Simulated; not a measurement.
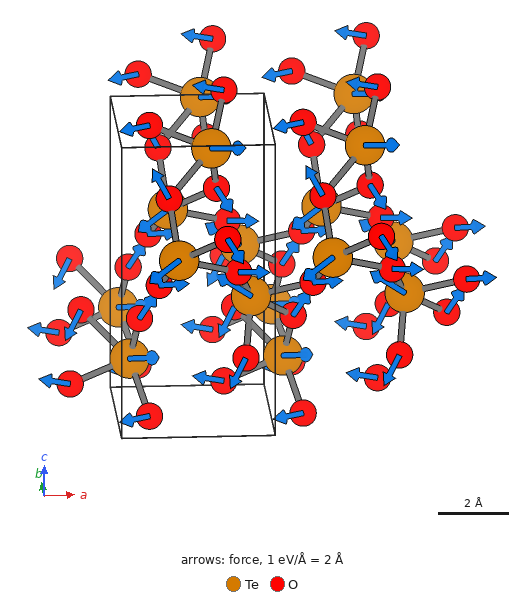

Starting geometry of crystalline TeO2 (set up in P2_12_12_1) (coarse preliminary run) with the computed forces as blue arrows. A ball-and-stick model of the cell of the calculation, repeated 2 × 2 × 1 with one cell outlined, seen from a free direction.

These are results of DFT PBE+D3(BJ), scalar-relativistic, plane waves, PAW, not measurements.

Input file:
```yaml
crystal:
  lattice:
    - [4.4072814, 0.0, 0.0]
    - [0.0, 4.87095785, 0.0]
    - [0.0, 0.0, 8.72851181]
  atoms:
    - { symbol: Te, position: [0.37677336, 0.02985562, 0.60227174] }
    - { symbol: Te, position: [0.87677336, 0.47014439, 0.39772826] }
    - { symbol: Te, position: [0.62322664, 0.52985561, 0.89772826] }
    - { symbol: Te, position: [0.12322663, 0.97014439, 0.10227173] }
    - { symbol: O, position: [0.77162367, 0.14245927, 0.53909558] }
    - { symbol: O, position: [0.27162367, 0.35754073, 0.46090442] }
    - { symbol: O, position: [0.22837633, 0.64245927, 0.96090442] }
    - { symbol: O, position: [0.72837633, 0.85754073, 0.03909558] }
    - { symbol: O, position: [0.1719467, 0.75738132, 0.27736095] }
    - { symbol: O, position: [0.6719467, 0.74261868, 0.72263902] }
    - { symbol: O, position: [0.8280533, 0.25738132, 0.22263905] }
    - { symbol: O, position: [0.3280533, 0.24261867, 0.77736098] }
basis:
  ecutwfc: 420
kpoints:
  mp_grid: { grid: [4, 4, 2] }
hamiltonian:
  xc: pbe
  dispersion: d3bj
scf:
  occupations: { method: gaussian, width: 0.1 }
  lower_state_search: "off"
output:
  forces: true
  stress: true
  eigenvalues: true
relax:
  adjacent_minimum: "off"
  f_tol: 0.04
  max_steps: 70
  cell: { stress_tol: 0.4 }
```

Command:
```bash
dft run input.yaml --threads 1 --pin off --max-ram 2560MiB --backend cpu --events-out ev --progress --plain --runs-dir out
```

Question: What follows when this structure is relaxed?

Answer: It isn't relaxed: the largest force vector, on Te atoms, is 0.73 eV/Å. The final displacements follow the starting forces only in part (cosine between the two patterns 0.52). The energy falls by 0.126 eV per cell of the calculation in 4 accepted moves (6 points after the start). Largest force component: 0.54 eV/Å at the start, 0.0098 eV/Å at the end. The pressure goes from 3.53 to −0.09 GPa. The line search rejected the trial step at point 4 of the run, counted from 0. The SCF was repeated once at an unchanged geometry on a basis and grid sized afresh for the cell, which shifted the energy by 6.1 meV per cell of the calculation at most. The largest moves relative to the cell, 0.12 Å, are those of O9, O10, O11 and O12. O9 goes along [1 2 1]. Largest moves by element: O 0.12 Å, Te 0.08 Å. The volume changes by −1.5 %, with a 4.407 → 4.332 Å (−1.7 %), b 4.871 → 4.948 Å (+1.6 %), c 8.729 → 8.612 Å (−1.3 %). Some distances before and after: Te1–O10 2.180 → 2.261 Å, Te1–O5 1.906 → 1.950 Å, Te1–O12 1.859 → 1.876 Å, Te1–O6 2.070 → 2.080 Å. Among the angles between lasting bonds that change: O7–Te4–O11 156.3° → 152.2°, Te1–O5–Te2 126.8° → 123.4°, Te2–O9–Te4 133.2° → 130.4°. The space group stays P2_12_12_1 (No. 19). The run took 2.4 min on 1 thread of AMD EPYC 7R43 64-Core Processor (Zen 3), on a shared host, peak memory 0.53 GiB.
